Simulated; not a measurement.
## Energy of GeSe along a shift of atoms along one path

System: GeSe (8 atoms in the cell).
Method: DFT LDA, scalar-relativistic, plane waves, PAW, no spin polarisation.

The 8 runs differ only in the geometry, by a shift of atoms along one path in a fixed cell. The shift s is measured from run 5: Se5 moves along the Cartesian direction (−0.08, −0.58, 0.81). The structure derives from an entry of the Crystallography Open Database.

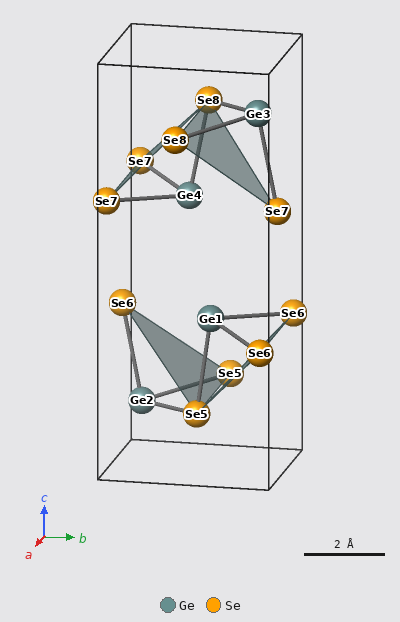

Figure 1. The structure of run 5 (polyhedral view of the cell of the calculation, set on other vectors, seen slightly off an axis; polyhedra are completed across the faces of the cell; atoms are numbered from 1 in the order of the input).

**Input of run 5**
```yaml
crystal:
  lattice:
    - [10.833, 0.0, 0.0]
    - [0.0, 3.8355, 0.0]
    - [0.0, 0.0, 4.3954]
  atoms:
    - { symbol: Ge, position: [0.37899, 0.75, 0.6113] }
    - { symbol: Ge, position: [0.12101, 0.25, 0.1113] }
    - { symbol: Ge, position: [0.87899, 0.75, 0.8887] }
    - { symbol: Ge, position: [0.62101, 0.25, 0.3887] }
    - { symbol: Se, position: [0.1453487553, 0.7274177182, 0.5253174927] }
    - { symbol: Se, position: [0.3535, 0.25, 0.9976] }
    - { symbol: Se, position: [0.6465, 0.75, 0.0024] }
    - { symbol: Se, position: [0.8535, 0.25, 0.5024] }
basis:
  ecutwfc: 420
kpoints:
  mp_grid: { grid: [4, 8, 6] }
hamiltonian:
  xc: lda
scf:
  occupations: { method: gaussian, width: 0.05 }
output:
  forces: true
  stress: true
  eigenvalues: true
```

Command:
```bash
dft run input.yaml --threads 2 --pin off --max-ram 5120MiB --backend cpu --events-out ev --progress --plain --runs-dir out
```

Run 3 differs from it as follows:
```diff
-    - { symbol: Se, position: [0.1453487553, 0.7274177182, 0.5253174927] }
+    - { symbol: Se, position: [0.1476512447, 0.7725822818, 0.4698825073] }
```

**Results, with one run withheld**

```tsv
run	shift s of Se5 (Å)	free energy per atom, from the lowest run given (meV)	pressure (GPa)	gap on the mesh (eV)	force along the path (eV/Å)
1	−0.4500	37.11	−0.79	0.70	2.408
2	−0.3750	18.40	−1.31	0.70	1.612
3	−0.3000	?	?	?	?
4	−0.0750	0.00	−2.46	0.59	−0.361
5	0.0000	4.71	−2.59	0.58	−0.633
6	0.0750	11.64	−2.67	0.57	−0.835
7	0.1125	15.74	−2.69	0.56	−0.912
8	0.1500	20.17	−2.70	0.56	−0.974
```

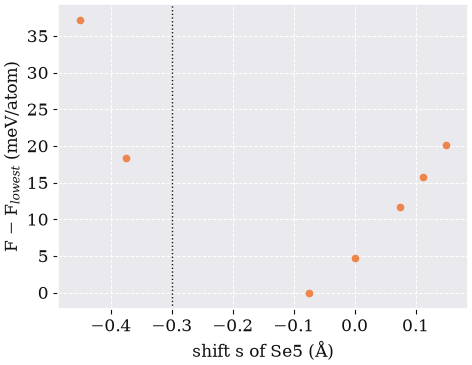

Figure 2. Free energy per atom of the runs given; the dotted line marks run 3.

What should run 3 give?

A cubic polynomial in the coordinate, fitted to the 7 runs given, misses them by at most 0.16 meV per atom. With x = s + 0.0804, it reads F = −0.40943 + 44.69 x + 269.63 x² − 339.51 x³ (meV per atom). At run 3 it gives 6.37 meV per atom, and the run itself gives 6.45. The slope of the fit gives a force −dF/ds of 0.983 eV/Å along the path (summed over the atoms that move), and the printed forces give 0.959 eV/Å. The fit has its minimum at s = −0.1532 Å. The gap on the mesh goes, without turning, from 0.70 eV in run 1 to 0.56 eV in run 8; run 3 has 0.66 eV. These are gaps of this functional on this mesh, which can miss the band edges; they aren't the measured gap.

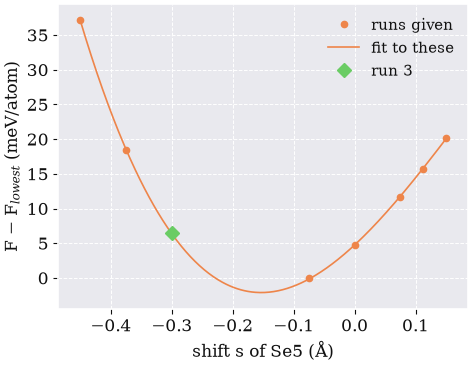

Figure 3. The fit and the withheld run.

**Output, shortened to warnings, some set-up lines, iterations and results (run 3)**
```
Basis set: ecut = 420 eV, 3595 PW (Γ)
Symmetry: 1 space group operations
k-points: 100 of 192 (time reversal used)
Initial density: superposition of atomic densities (neutral atoms: chi_scale 0, normalization atom), corrected by the library's trained network
[...]
SCF iter   1: F=—  HF=-38397.558646 eV  |F-HF|=—  |Δ(HF+E_count)|=         —  Δρ=4.50e-3  dr2=2.30e-2  ethr=1.77e-3  ⟨swp⟩=6.1  Hψ=25397  notcnv=0  defer=22
SCF iter   2: F=—  HF=-38397.549128 eV  |F-HF|=—  |Δ(HF+E_count)|=   9.52e-3  Δρ=2.45e-3  dr2=6.51e-3  ethr=1.91e-5  ⟨swp⟩=2.2  Hψ=13392  notcnv=0  defer=152
SCF iter   3: F=—  HF=-38397.547356 eV  |F-HF|=—  |Δ(HF+E_count)|=   1.77e-3  Δρ=5.49e-4  dr2=3.22e-4  ethr=5.42e-6  ⟨swp⟩=2.0  Hψ=8246  notcnv=0  defer=12
SCF iter   4: F=—  HF=-38397.547217 eV  |F-HF|=—  |Δ(HF+E_count)|=   1.39e-4  Δρ=1.27e-4  dr2=2.56e-5  ethr=2.68e-7  ⟨swp⟩=2.0  Hψ=10341  notcnv=0  defer=12
SCF iter   5: F=—  HF=-38397.547208 eV  |F-HF|=—  |Δ(HF+E_count)|=   8.96e-6  Δρ=4.77e-5  dr2=3.38e-6  ethr=2.13e-8  ⟨swp⟩=2.0  Hψ=12649  notcnv=0  defer=12
SCF iter   6: F=—  HF=-38397.547208 eV  |F-HF|=—  |Δ(HF+E_count)|=   4.18e-7  Δρ=1.05e-5  dr2=3.35e-7  ethr=2.82e-9  ⟨swp⟩=2.0  Hψ=12649  notcnv=0  defer=12
SCF iter   7: F=—  HF=-38397.547208 eV  |F-HF|=—  |Δ(HF+E_count)|=  9.53e-10  Δρ=4.20e-6  dr2=1.18e-7  ethr=8.33e-11  ⟨swp⟩=7.5  Hψ=27827  notcnv=0
SCF iter   8: F=-38397.547208 eV  HF=-38397.547208 eV  |F-HF|=5.57e-9  |Δ(HF+E_count)|=   1.31e-8  Δρ=1.36e-6  dr2=6.99e-9  ethr=8.33e-11  ⟨swp⟩=3.8  Hψ=20663  notcnv=0
SCF 1 converged in 8 iterations: F = -38397.547208 eV  dr2 = 6.99e-9
SCF converged after 8 iterations
Free energy (F): -38397.547208 eV
Harris-Foulkes:  -38397.547208 eV  (|F-HF|=5.57e-9)
Internal energy: -38397.547208 eV  (E = F + TS)
E sigma→0 (E₀):  -38397.547208 eV
Fermi energy:    8.720492 eV
--- Per-component energies (eV) ---
  E_band       = -2118.032965
  E_kinetic    = 917.196555
  E_local      = -18817.326180  (includes V_loc(G=0)·N_el)
  E_nonlocal   = -686.899373
  E_hartree    = 8750.752293
  E_xc         = -714.929859
  E_vxc        = -653.457114  (∫ρ·V_xc dr)
  E_paw        = -15054.114185  (= ΣΔE_a)
  E_vpaw       = -379.051794  (= ΣTr[D̂ρ^β])
  E_aug_tail   = -0.001363  (compensation charges beyond the density's cutoff)
  E_ewald      = -12808.727851
  E_core_change = 16.502754  (= ΣΔE_core)
  E_smearing   = -0.000000  (= −TS)
  E_closure    = 0.000000  (closes the sum)
  Σ components = -38397.547208   (vs F -38397.547208, Δ=0.00e0)
--- Forces (eV/Å), atoms counted from 1 ---
  atom   1  Ge     0.03410805     0.02016729     0.03189287
  atom   2  Ge    -0.05001541     0.37998599    -0.61165489
  atom   3  Ge    -0.03917009    -0.00132011    -0.03554029
  atom   4  Ge     0.05813092     0.00283329    -0.03768363
  atom   5  Se     0.04523262    -0.51824613     0.81659379
  atom   6  Se    -0.03597703     0.09671636    -0.15958147
  atom   7  Se     0.01204698     0.00026145     0.00705030
  atom   8  Se    -0.02435527     0.01959781    -0.01107960
  max |Σ_I F_I| component: 4.05e-6 eV/Å
--- Stress (GPa, compression-positive) ---
       -2.233655       0.086630      -0.068629
        0.086630      -1.485707      -0.548393
       -0.068629      -0.548393      -1.420923
  P = ⅓ Tr σ = -1.7134 GPa (-17.134 kbar)
```

Run times: 8 timed runs behind this (LDA single point; inputs of 8 atoms) took 48 to 57 s of wall time each (median 51 s), on 2 threads of Intel Xeon Platinum 8488C (Sapphire Rapids). The hosts were shared with other jobs. The program was a development build.
